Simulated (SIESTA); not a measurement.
## WN2: 7 runs along one coordinate

System: WN2 (3 atoms in the cell).
Method: Kohn-Sham DFT of a periodic cell, PBEsol, PseudoDojo 0.4 standard, converted to PSML, no spin polarisation (SIESTA 5.4.2).

The 7 runs differ only in the geometry, by an even scaling of the cell at fixed fractional positions. The structure derives from a Materials Project entry.

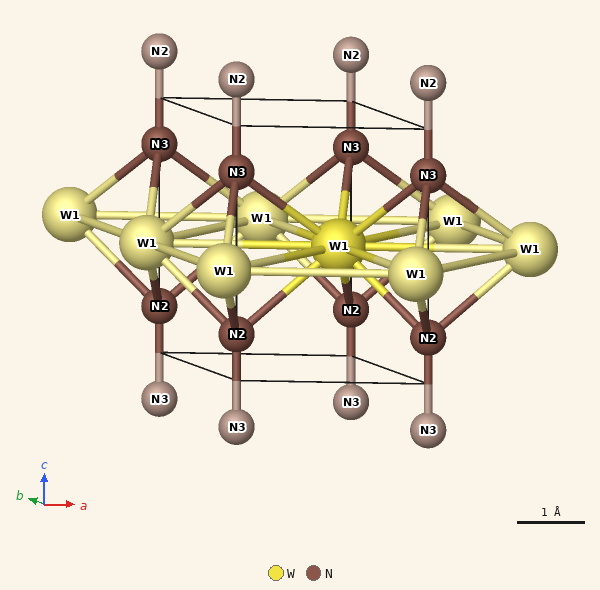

Figure 1. The structure of run 4 (ball-and-stick view of the cell of the calculation, seen slightly off an axis; neighbours outside the cell are drawn fainter; atoms are numbered from 1 in the order of the input). An atom can appear more than once, as a periodic image.

## Input of run 4
```
SystemName                      WN2
SystemLabel                     WN2
NumberOfSpecies                 2
NumberOfAtoms                   3
%block ChemicalSpeciesLabel
  1  74 W
  2   7 N
%endblock ChemicalSpeciesLabel

LatticeConstant                 1.0 Ang
%block LatticeVectors
     2.9164117219     0.0000000000     0.0000000000
    -1.4582058609     2.5256866390     0.0000000000
     0.0000000000     0.0000000000     3.9011087300
%endblock LatticeVectors
AtomicCoordinatesFormat         Fractional
%block AtomicCoordinatesAndAtomicSpecies
     0.6666666667     0.3333333333     0.5000000000  1  W
     0.0000000000     0.0000000000     0.1817509600  2  N
     0.0000000000     0.0000000000     0.8182490400  2  N
%endblock AtomicCoordinatesAndAtomicSpecies

%block kgrid.MonkhorstPack
   10   0   0  0.0
    0  10   0  0.0
    0   0   7  0.0
%endblock kgrid.MonkhorstPack
XC.Functional                   GGA
XC.Authors                      PBEsol
PAO.BasisSize                   DZP
PAO.EnergyShift                 0.003 Ry
Mesh.Cutoff                     800 Ry
OccupationFunction              FD
ElectronicTemperature           0.05 eV
MaxSCFIterations                120
SCF.MustConverge                false
SCF.Mixer.Method                Pulay
SCF.Mixer.Weight                0.25
SCF.Mixer.History               8
SCF.DM.Tolerance                5.0e-05
SCF.H.Tolerance                 1.0e-03 eV
WriteForces                     true
Charge.Mulliken                 end
%block PAO.Basis
  W 5
  n=5 0 2
    3.045 0.000
  n=6 0 2
    7.595 0.000
  n=5 1 2
    3.655 0.000
  n=6 1 1
    7.595
  n=5 2 2
    6.615 0.000
%endblock PAO.Basis
```

Command:
```bash
siesta < WN2.fdf > WN2.out 2>&1
```

Run 6 differs from it as follows:
```diff
-     2.9164117219     0.0000000000     0.0000000000
-    -1.4582058609     2.5256866390     0.0000000000
-     0.0000000000     0.0000000000     3.9011087300
+     2.9547899615     0.0000000000     0.0000000000
+    -1.4773949807     2.5589231694     0.0000000000
+     0.0000000000     0.0000000000     3.9524449951
```

## Results, with one run withheld

```tsv
run	volume per atom (Å³)	free energy per atom, from the lowest run given (meV)	pressure (GPa)	gap on the mesh (eV)
1	9.004	55.17	29.94	1.63
2	9.195	25.61	19.70	1.61
3	9.387	7.63	10.59	1.59
4	9.578	0.00	2.39	1.56
5	9.770	1.67	−5.10	1.54
6	9.962	?	?	?
7	10.153	29.55	−17.75	1.41
```

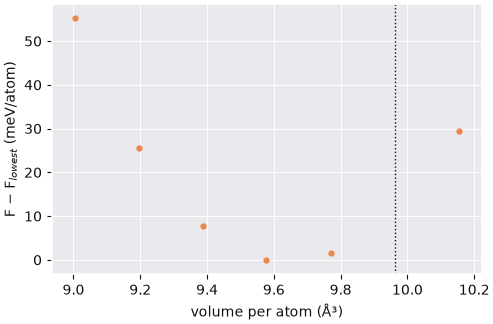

Figure 2. Free energy per atom of the runs given; the dotted line marks run 6.

Estimate the energy of run 6 from the others.

A cubic polynomial in V^(−2/3) (the Birch–Murnaghan form), fitted to the 6 runs given, misses them by at most 0.05 meV per atom. With x = V^(−2/3) − 0.22290 Å⁻², it reads F = 1.8253 + 2193.6 x + 5.3046e+05 x² + 3.6009e+05 x³ (meV per atom). At run 6 it gives 11.87 meV per atom, and the run itself gives 11.84. The slope of the fit gives a pressure −dF/dV of −11.78 GPa there, and the run prints −11.76 GPa. The fit has its minimum at 9.636 Å³ per atom, where V d²F/dV² gives 381 GPa. Cell shape and fractional positions are held, so this is the stiffness under even scaling; the relaxed bulk modulus wasn't computed. The gap on the mesh goes, without turning, from 1.63 eV in run 1 to 1.41 eV in run 7; run 6 has 1.48 eV. These are gaps of this functional on this mesh, which can miss the band edges; they aren't the measured gap.

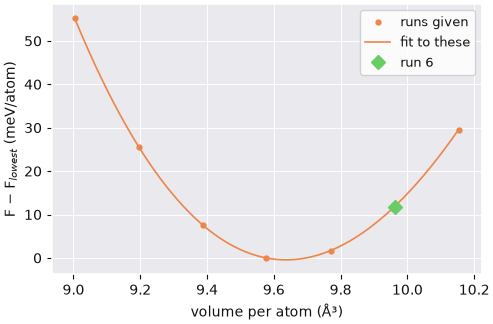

Figure 3. The fit and the withheld run.

## Some lines of the output (run 6)
```
[...]
outcell: Cell volume (Ang**3)        :     29.8848
stepf: Fermi-Dirac step function
siesta: Etot    =     -2619.175891
siesta: FreeEng =     -2619.175891
        iscf     Eharris(eV)        E_KS(eV)     FreeEng(eV)     dDmax    Ef(eV) dHmax(eV)
siesta: E_KS(eV) =            -2626.2640
siesta: E_KS - E_eggbox =     -2626.2640
siesta: Etot    =     -2626.264038
siesta: FreeEng =     -2626.264038
siesta:         Fermi =      -3.981306
siesta: Cell volume =         29.884755 Ang**3
    Orbital volume contribution        =           1.928826 eV
```

Notes: Points of doubt noted for this run: mulliken charges of long orbitals. Spin–orbit coupling is left out, which matters for W. With a small basis of atomic orbitals these values can differ much from converged plane-wave results.

Timing: 7 timed runs behind this (PBEsol single point; inputs of 3 atoms) needed 70 to 88 s of wall time each (median 81 s), on one thread of Arm Neoverse V1. The hosts were shared, so the times are rough.
